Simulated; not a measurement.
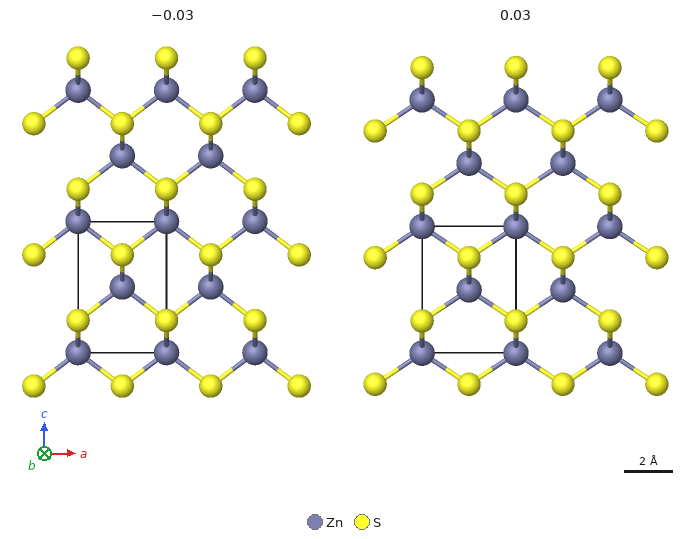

A crystal of ZnS (set up in F-43m), under uniaxial strain along a (b, c and atoms relaxed), with energies (extrapolated to zero smearing) counted from the relaxed crystal, which is the row at zero; the cubic crystal is set up in a tetragonal cell with a = a(cubic)/√2 and c = a(cubic). The picture shows the first and the last member. A ball-and-stick model of the cell of the calculation, repeated 2 × 1 × 2 with one cell outlined, seen along the b axis.

Computed with an electronic-structure code: DFT PBE, scalar-relativistic, plane waves, PAW. Settings: plane-wave cutoff 420 eV; k-point mesh 8 × 8 × 6; occupations gaussian; smearing width 0.02 eV; no spin polarisation; force threshold 0.008 eV/Å.

| strain | energy (meV/atom) | a (Å) | b (Å) | c (Å) | band gap (eV) |
| --- | --- | --- | --- | --- | --- |
| −0.03 | 5.43 | 3.733 | 3.848 | 5.538 | 1.93 |
| −0.02 | 2.40 | 3.771 | 3.847 | 5.508 | 1.97 |
| −0.01 | 0.61 | 3.810 | 3.849 | 5.476 | 1.99 |
| 0.0 | 0.00 | 3.848 | 3.848 | 5.442 | 2.02 |
| 0.01 | ? | ? | ? | ? | ? |
| 0.02 | 2.14 | 3.925 | 3.851 | 5.380 | 1.93 |
| 0.03 | 4.79 | 3.964 | 3.853 | 5.347 | 1.88 |

One row is withheld. What does the calculation give there?

Answer. A parabola through three neighbouring rows (0.0, 0.02, 0.03) gives, with Lagrange weights, (0.3333)(0.00) + (1.0000)(2.14) + (−0.3333)(4.79) = 0.54 meV/atom. The calculation gives 0.53 meV/atom (a = 3.887 Å, b = 3.850 Å, c = 5.412 Å). The estimate is 0.01 meV/atom too high. For the gap a parabola through the rows 0.0, 0.02, 0.03 gives 1.98 eV, and the calculation 1.97 eV (semilocal gaps, lower than measured ones as a rule). From the first member to the last: S–Zn 2.341 → 2.377 Å, S–Zn 2.353 → 2.359 Å.

The whole series:

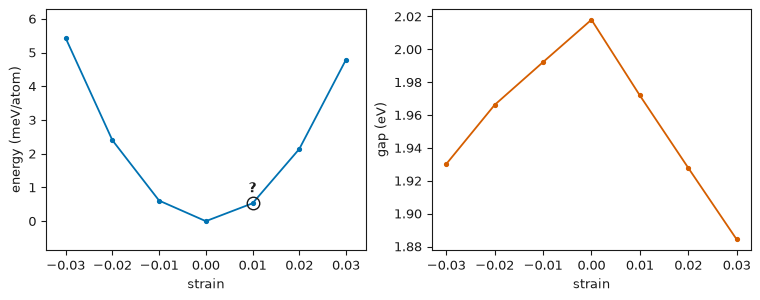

Wall time of the runs with 4 atoms in the input, where recorded: PBE single point, 9.7 s on one thread of Arm Neoverse V1; PBE cell relaxation (6 runs), 2.2 to 3 min each on one thread (processor not recorded). This isn't a like-for-like benchmark. Some hosts were shared, and the program was a development build.
